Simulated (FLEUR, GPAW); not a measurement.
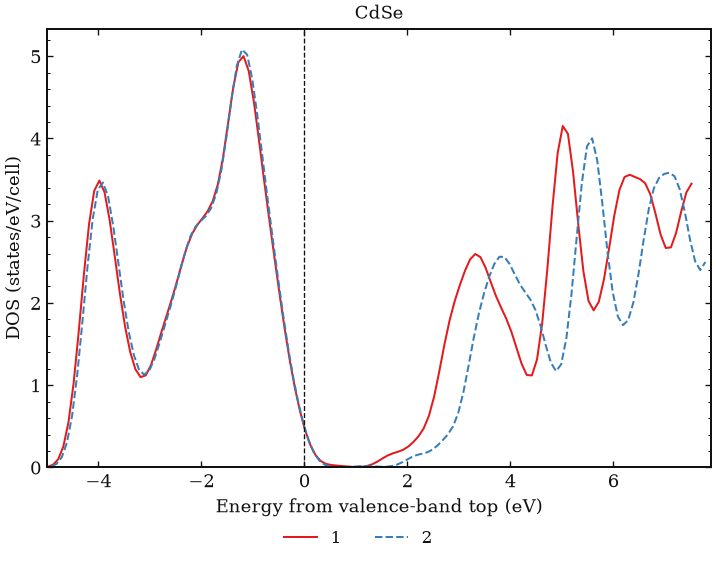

Total densities of states of wurtzite CdSe, space group P6_3mc (No. 186), 4 atoms in the cell (a = 4.300 Å, c = 7.020 Å (hexagonal axes)), by two methods on the same cell. The DOS curves are built from the levels of the k mesh with Gaussians 0.55 eV wide, which also blur the band edges; ripples of that width can come from the mesh. Each is counted from its own valence-band top.

### Which curve is which? The methods: PBEsol (GPAW), r2SCAN (FLEUR).

1 is PBEsol (GPAW); 2 is r2SCAN (FLEUR). PBEsol (GPAW) gives a gap of 0.57 eV and r2SCAN (FLEUR) gives a gap of 1.18 eV.

Settings. PBEsol (GPAW): PAW data sets generated in the run's folder for this functional, no spin polarisation, no spin-orbit coupling, 7×7×4 k mesh, 600 eV cutoff, Fermi-Dirac smearing of 0.05 eV (GPAW). r2SCAN (FLEUR): all-electron, no spin polarisation, no spin-orbit coupling, 7×7×4 k mesh, Fermi-Dirac smearing of 0.05 eV (FLEUR MaX-R8.1 (later development tree)).

Gaps are the smallest over all k points computed. The two runs differ in program as well. Spin-orbit coupling is left out, which matters for Se. LDA, GGA and most meta-GGA functionals understate gaps. r2SCAN (FLEUR): the meta-GGA is that of a development version, with a GGA for the radial functions and cores and without core tails.

Wall time with 4 atoms in the input: PBEsol band structure in GPAW, 3 min on one thread of Arm Neoverse V2. Time covers all that its run computed. The hosts were shared with other jobs, which can slow a run.
